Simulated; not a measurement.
System: AlRu (space group Pm-3m).

How it was computed, with an electronic-structure code: plane-wave DFT, no spin polarisation; energies at scaled volumes of the given cell, shape and fractions fixed, counted from the fit's minimum, third-order Birch-Murnaghan fit. All runs: no spin polarisation.

occupations Fermi–Dirac; smearing width 0.05 eV; potentials built-in PAW.

Settings that differ: LDA: density cutoff 1680 eV, wave cutoff 420 eV, k mesh 9×9×9; r2SCAN: density cutoff 2000 eV, wave cutoff 500 eV, k mesh 9×9×9; PBEsol: density cutoff 1680 eV, wave cutoff 420 eV, k mesh 9×9×9; PBE0: density cutoff 1680 eV, wave cutoff 420 eV, k mesh 4×4×4.

What does the calculation give for the pressure against volume, with one curve for each functional? The cases: LDA; r2SCAN; PBEsol; PBE0.

The fitted equilibrium volumes, smallest first, are LDA 12.883, PBE0 12.952, PBEsol 13.179, r2SCAN 13.261 Å³/atom. The fitted bulk moduli, smallest first, are PBEsol 219.8, r2SCAN 221.3, LDA 232.3, PBE0 233.2 GPa. For LDA, the pressure falls from 5.76 GPa at volume 12.58 Å³/atom to −18.13 GPa at 14.19 Å³/atom, and changes sign near 12.88 Å³/atom. For r2SCAN, the pressure falls from 13.02 GPa at volume 12.58 Å³/atom to −12.91 GPa at 14.19 Å³/atom, and changes sign near 13.27 Å³/atom. For PBEsol, the pressure falls from 11.25 GPa at volume 12.58 Å³/atom to −13.81 GPa at 14.19 Å³/atom, and changes sign near 13.18 Å³/atom.

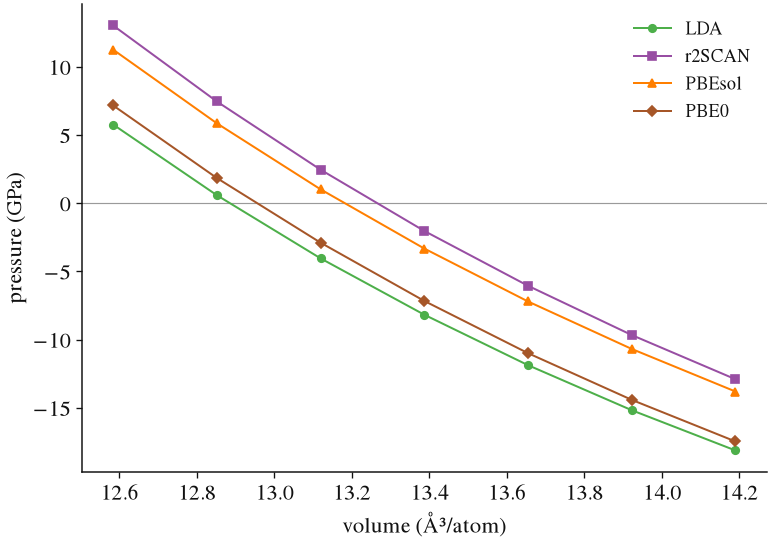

Caveats: coarse k mesh (PBE0).

Time and hardware: 32 timed runs behind this (inputs of 2 atoms) needed 0.79 to 51 s of wall time each (median 1.6 s), on 2 threads of Intel Xeon at 2.7 GHz. Of these: LDA single point (7 runs), 0.82 to 1 s each; PBEsol single point (7 runs), 0.79 to 1.3 s each; LDA equation of state, 6.4 s; PBE0 single point (7 runs), 5.9 to 8.3 s each; r2SCAN equation of state, 12 s; PBE0 equation of state, 51 s. This isn't a like-for-like benchmark. The hosts were shared, and the program was a development build.
